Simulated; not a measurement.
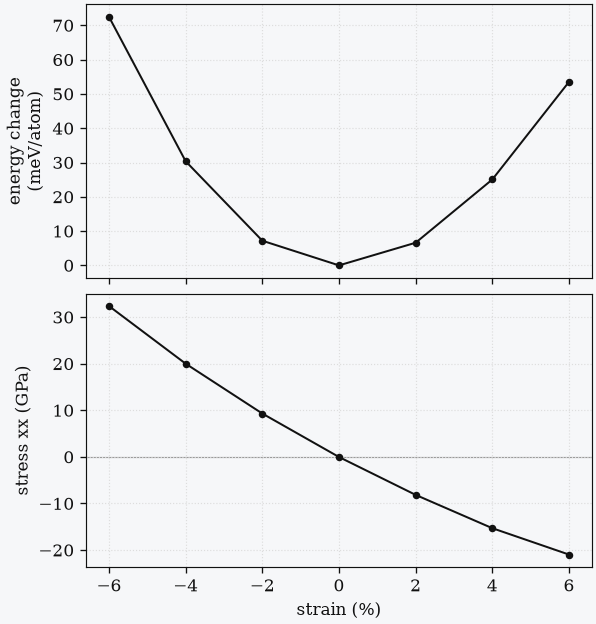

The figure shows the energy change and stress xx against strain for SiRu, space group Pm-3m (No. 221).

Starting cell:
```
CELL_PARAMETERS angstrom
2.93597 0.00000 0.00000
0.00000 2.93597 0.00000
0.00000 0.00000 2.93597
ATOMIC_POSITIONS crystal
Si 0.50000 0.50000 0.50000
Ru 0.00000 0.00000 0.00000
```

Method: energy, stress and cell of a relaxed crystal along a series of strains, atoms and what the cell freedom names relaxed within the symmetry; stress is positive in compression; plane waves with PAW datasets, Γ-centred k mesh; energies extrapolated to zero smearing. Level: PBE, no spin polarisation.

wave cutoff 420 eV; k mesh 14×14×14; occupations Gaussian; smearing width 0.1 eV; strain kind uniaxial along a; cell freedom lengths b and c free, angles held.

> Does the undistorted structure sit at the bottom of the curve?

Yes: the energy rises on both sides of the starting structure, which is therefore a minimum along this path.

> How does the stress xx vary with strain?

It falls from 32.37 GPa at strain −6 % to −20.97 GPa at 6 %, and changes sign near 0 %.

Wall time of the runs with 2 atoms in the input: PBE single point, 3.6 s; PBE cell relaxation (6 runs), 39 to 44 s each. They ran on one thread (processor not recorded). Each time covers all that its run computed. The program was a development build.
